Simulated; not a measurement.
## Single-point calculation, with input and output: TiO$_{2}$ (part 2 of 2)

Continued. System: TiO$_{2}$ (slab, 24 atoms in the cell). Method: DFT PBE, scalar-relativistic, plane waves, PAW, no spin polarisation; cutoff 420 eV, 8×5×1 k-mesh, Gaussian smearing of 0.05 eV. The structure derives from a Materials Project entry. It belongs to a series of runs on one base structure; here: (1 0 1) slab cut from the bulk.

Geometry of the input (Å; fractional positions):
```
3.7992  0.0000  0.0000
-1.8996  5.2077  0.0000
0.0000  0.0000  27.9575
O  0.3121  0.6241  0.2683
Ti 0.1331  0.2661  0.2944
O  0.5953  0.1907  0.2999
O  0.9540  0.9081  0.3205
Ti 0.4163  0.8326  0.3260
O  0.2373  0.4746  0.3521
O  0.4451  0.8902  0.3948
Ti 0.2661  0.5322  0.4209
O  0.7284  0.4568  0.4264
O  0.0871  0.1742  0.4470
Ti 0.5494  0.0988  0.4526
O  0.3704  0.7407  0.4787
O  0.5782  0.1564  0.5213
Ti 0.3992  0.7983  0.5474
O  0.8614  0.7229  0.5530
O  0.2202  0.4403  0.5736
Ti 0.6824  0.3649  0.5791
O  0.5034  0.0068  0.6052
O  0.7112  0.4225  0.6479
Ti 0.5322  0.0644  0.6740
O  0.9945  0.9890  0.6795
O  0.3532  0.7064  0.7001
Ti 0.8155  0.6310  0.7056
O  0.6365  0.2730  0.7317
```

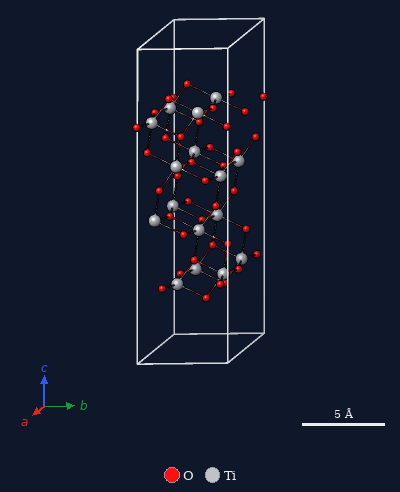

Fig. 1: The input geometry (ball-and-stick view of the 2 × 1 repeat of the cell, with the vacuum cut short, seen slightly off an axis).

**Output, continued**
```
  k-point 0: bands = ["-56.5137", "-56.5137", "-56.2919", "-56.2895", "-56.2388", "-56.2282", "-55.9336", "-55.9336", "-32.8798", "-32.8798", "-32.7237", "-32.7237", "-32.7157", "-32.7014", "-32.6812", "-32.6805", "-32.5926", "-32.5674", "-32.5278", "-32.5188", "-32.5172", "-32.4495", "-32.4430", "-32.4344", "-32.3930", "-32.3810", "-32.2205", "-32.2201", "-32.1902", "-32.1902", "-32.1186", "-32.1183", "-17.3774", "-17.2448", "-17.0975", "-16.9710", "-16.3863", "-16.3450", "-16.3141", "-16.3118", "-16.2479", "-16.2247", "-16.1744", "-15.9714", "-15.9294", "-15.9134", "-14.8249", "-14.8240", "-4.2847", "-4.2251", "-3.8829", "-3.7444", "-3.7165", "-3.6857", "-3.6800", "-3.6214", "-3.6101", "-3.5853", "-3.5700", "-3.5145", "-3.3079", "-3.2766", "-3.2659", "-2.6826", "-2.2744", "-2.2635", "-2.0816", "-1.9279", "-1.8978", "-1.8954", "-1.8893", "-1.8614", "-1.7872", "-1.7617", "-1.7326", "-1.6888", "-1.6033", "-1.3348", "-1.3160", "-1.0579", "-0.9299", "-0.8202", "-0.8041", "-0.7792", "-0.6861", "-0.6837", "-0.6615", "-0.6504", "-0.6333", "-0.3952", "-0.2932", "-0.1963", "-0.0445", "-0.0146", "-0.0042", "0.0744", "2.2244", "2.4018", "2.9420", "3.0051", "3.0729", "3.0754", "3.1933", "3.2882", "3.4304", "3.4550", "3.5750", "3.5983", "3.6912", "3.7006", "3.9837", "3.9886", "4.0132", "4.0866", "4.1087", "4.2292", "4.3071", "4.3240", "4.3464", "4.4115"]
  k-point 1: bands = ["-56.5135", "-56.5135", "-56.2895", "-56.2877", "-56.2412", "-56.2300", "-55.9338", "-55.9338", "-32.8794", "-32.8794", "-32.7242", "-32.7242", "-32.7051", "-32.6825", "-32.6707", "-32.6665", "-32.5846", "-32.5698", "-32.5366", "-32.5231", "-32.5199", "-32.4540", "-32.4389", "-32.4314", "-32.4161", "-32.3878", "-32.2284", "-32.2283", "-32.1897", "-32.1897", "-32.1210", "-32.1208", "-17.2928", "-17.1809", "-17.0554", "-16.9402", "-16.4768", "-16.3836", "-16.3354", "-16.2932", "-16.2442", "-16.2228", "-16.1830", "-16.0099", "-15.9739", "-15.9193", "-14.8395", "-14.8383", "-4.3083", "-4.1895", "-3.9088", "-3.7417", "-3.6697", "-3.6689", "-3.6661", "-3.6242", "-3.6074", "-3.5613", "-3.5545", "-3.4950", "-3.3566", "-3.2527", "-3.0962", "-2.6580", "-2.5316", "-2.4286", "-2.2243", "-2.0101", "-1.9853", "-1.9604", "-1.9077", "-1.8764", "-1.7435", "-1.7309", "-1.4370", "-1.3844", "-1.3462", "-1.3454", "-1.1809", "-1.0406", "-0.9667", "-0.9619", "-0.8186", "-0.8179", "-0.7995", "-0.7806", "-0.6974", "-0.6060", "-0.4969", "-0.4550", "-0.3568", "-0.2359", "-0.0763", "-0.0734", "-0.0026", "0.0886", "2.2655", "2.4178", "2.8864", "3.0217", "3.0859", "3.0880", "3.1821", "3.3768", "3.4002", "3.4722", "3.5253", "3.6049", "3.6303", "3.6884", "3.8932", "3.9604", "3.9809", "4.0468", "4.0794", "4.2290", "4.3019", "4.3520", "4.4369", "4.4784"]
  k-point 2: bands = ["-56.5132", "-56.5132", "-56.2850", "-56.2845", "-56.2458", "-56.2332", "-55.9341", "-55.9341", "-32.8786", "-32.8785", "-32.7251", "-32.7250", "-32.6788", "-32.6573", "-32.6515", "-32.6273", "-32.5991", "-32.5674", "-32.5322", "-32.5290", "-32.5243", "-32.4712", "-32.4595", "-32.4328", "-32.4270", "-32.4013", "-32.2427", "-32.2425", "-32.1888", "-32.1888", "-32.1245", "-32.1244", "-17.0835", "-17.0440", "-16.9733", "-16.8996", "-16.7062", "-16.5013", "-16.2886", "-16.2777", "-16.2459", "-16.2246", "-16.2018", "-16.0972", "-16.0213", "-15.9503", "-14.8634", "-14.8614", "-4.3002", "-4.2234", "-3.8606", "-3.7594", "-3.6423", "-3.6415", "-3.5793", "-3.5580", "-3.5533", "-3.5208", "-3.4905", "-3.4758", "-3.4163", "-3.2444", "-3.0544", "-2.9659", "-2.6447", "-2.3750", "-2.1947", "-1.9982", "-1.9974", "-1.9620", "-1.8823", "-1.8623", "-1.7335", "-1.6795", "-1.4764", "-1.3816", "-1.3679", "-1.2732", "-1.1446", "-1.1423", "-1.1067", "-0.8409", "-0.8358", "-0.8357", "-0.7904", "-0.7135", "-0.6620", "-0.5817", "-0.5655", "-0.4351", "-0.4029", "-0.2343", "-0.1062", "-0.0612", "-0.0005", "0.1105", "2.3567", "2.4244", "2.8247", "2.9685", "3.1052", "3.1129", "3.1900", "3.3830", "3.3977", "3.4613", "3.5093", "3.6075", "3.6318", "3.6580", "3.8405", "3.8891", "3.8982", "3.9657", "4.0380", "4.1794", "4.2693", "4.4303", "4.5056", "4.5492"]
  k-point 20: bands = ["-56.5112", "-56.5112", "-56.2824", "-56.2818", "-56.2445", "-56.2321", "-55.9322", "-55.9322", "-32.8768", "-32.8768", "-32.8181", "-32.8181", "-32.6977", "-32.6876", "-32.6663", "-32.6662", "-32.6635", "-32.6391", "-32.5701", "-32.5585", "-32.5273", "-32.4977", "-32.4790", "-32.4178", "-32.4028", "-32.3900", "-32.2515", "-32.2515", "-32.2257", "-32.2256", "-32.1186", "-32.1184", "-16.8243", "-16.6304", "-16.3942", "-16.2151", "-16.1407", "-16.1381", "-16.0782", "-16.0651", "-15.9552", "-15.9326", "-15.9275", "-15.9108", "-15.8537", "-15.8471", "-14.8132", "-14.8115", "-4.3001", "-4.2978", "-4.2475", "-4.2318", "-4.1873", "-4.0949", "-4.0398", "-4.0170", "-4.0025", "-3.9706", "-3.7727", "-3.7226", "-3.5860", "-3.5230", "-3.4654", "-3.4217", "-3.3074", "-3.1142", "-2.9564", "-2.8633", "-2.7482", "-2.6511", "-2.5793", "-2.5171", "-2.3952", "-2.3242", "-2.2892", "-2.1686", "-2.0995", "-2.0437", "-1.9451", "-1.8327", "-1.7143", "-1.5491", "-1.2707", "-1.2237", "-1.0002", "-0.7483", "-0.7008", "-0.5988", "-0.5255", "-0.2871", "-0.1515", "-0.1117", "-0.0607", "0.0044", "0.2873", "0.3042", "2.9873", "3.0061", "3.1935", "3.2530", "3.3373", "3.4052", "3.4338", "3.4996", "3.6077", "3.6197", "3.6529", "3.6878", "3.6963", "3.7242", "3.8610", "3.8945", "4.2124", "4.2361", "4.3263", "4.3570", "4.5531", "4.5902", "4.7137", "4.7669"]
```

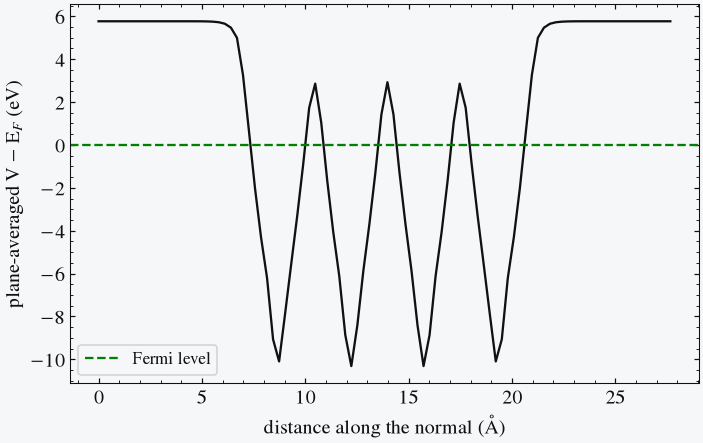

Fig. 2: Plane average of the electrostatic potential energy of an electron across the cell, from the Fermi level. The vacuum level lies 5.77 eV above the Fermi level.

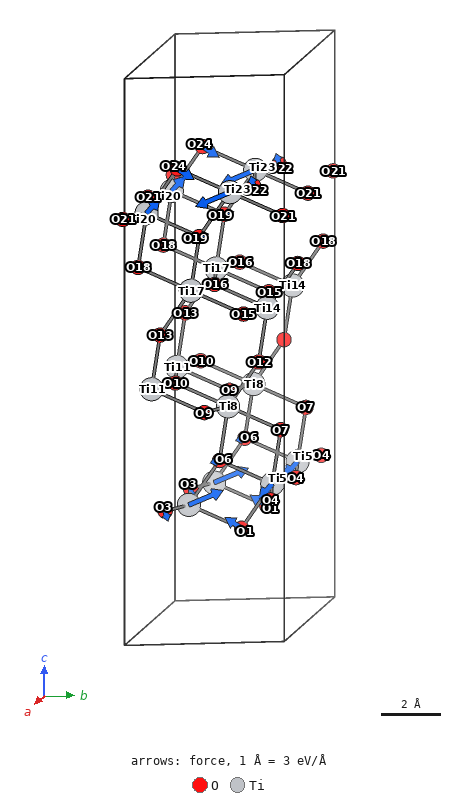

Fig. 3: Forces on the atoms as blue arrows (ball-and-stick view of the 2 × 1 repeat of the cell, with the vacuum cut short, seen slightly off an axis; atoms are numbered from 1 in the order of the input); the smallest are left out. The largest act on Ti2, Ti23 (4.10 eV/Å); Ti5, Ti20 (2.24 eV/Å); O1, O24 (2.16 eV/Å). The geometry is not a stationary point of this energy.

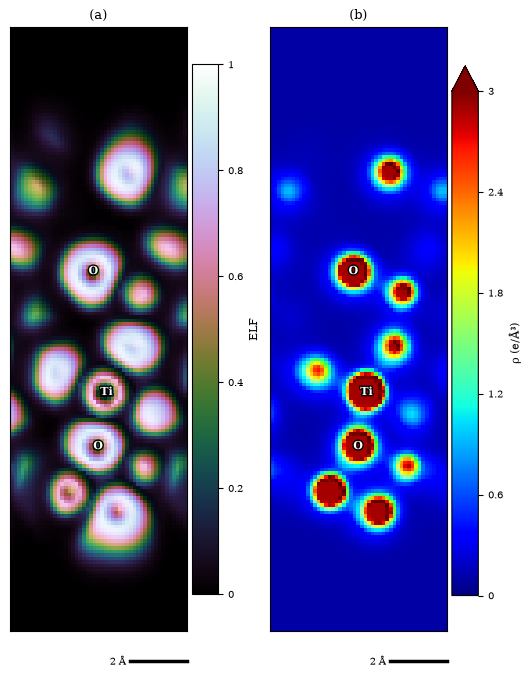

Fig. 4: (a) ELF; (b) valence electron density on the (100) plane of the calculation cell, a cut from vacuum to vacuum. Ti–O (1.95 Å): the density is about 0.72 e/Å³ at the midpoint; the ELF is about 0.20 at the midpoint. The density dies away to nearly zero in the vacuum. The strong features right at Ti lie inside the PAW spheres (semicore, d or f shells) and say nothing about bonding. The plotted fields are those of the smooth pseudo-waves, so they aren't physical inside the PAW spheres.

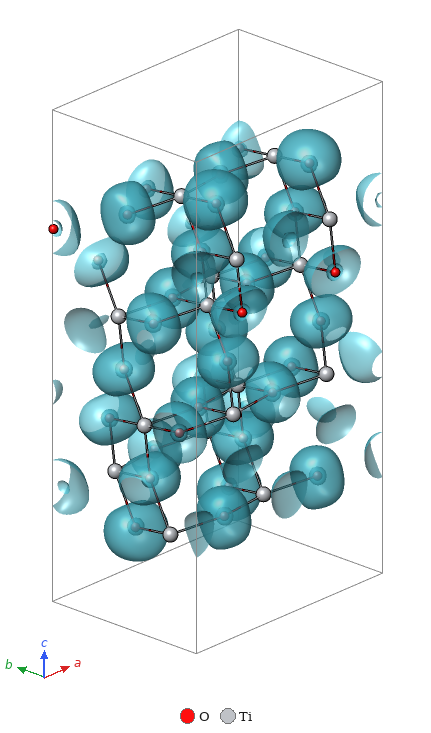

Fig. 5: Isosurface of the electron localisation function at 0.6 (cyan), seen at an oblique angle. Core shells and regions of very low density are left out. Sticks mark near contacts. Counts are for one cell; the picture repeats the cell along the surface. Profiles from the grid: Ti–O (1.95 Å): the ELF is about 0.20 at the midpoint. Ti–O (2.00 Å): the ELF is about 0.20 at the midpoint.

**Results in brief**

| quantity | value |
| --- | --- |
| outcome | converged |
| electrons treated | 192 |
| free energy | −29107.0819 eV |
| vacuum level above the Fermi level, top face | 5.77 eV |
| vacuum level above the Fermi level, bottom face | 5.77 eV |
| Fermi energy | 1.282 eV |
| gap on the k-point mesh | 1.89 eV |
| vacuum level above the Fermi level (upper face) | 5.77 eV |
| largest force (length of the vector) | 4.104 eV/Å |
| hardware | 4 threads of Intel Xeon (Sapphire Rapids), 192 GiB of memory available, shared host |
| wall time | 53 s (CPU time 3.3 min) |
| peak memory | 2.1 GiB |

**Remarks**

The program warns: the k-point mesh lowers the symmetry that the run can use; the exchange-correlation potential is rough where the density is thin.
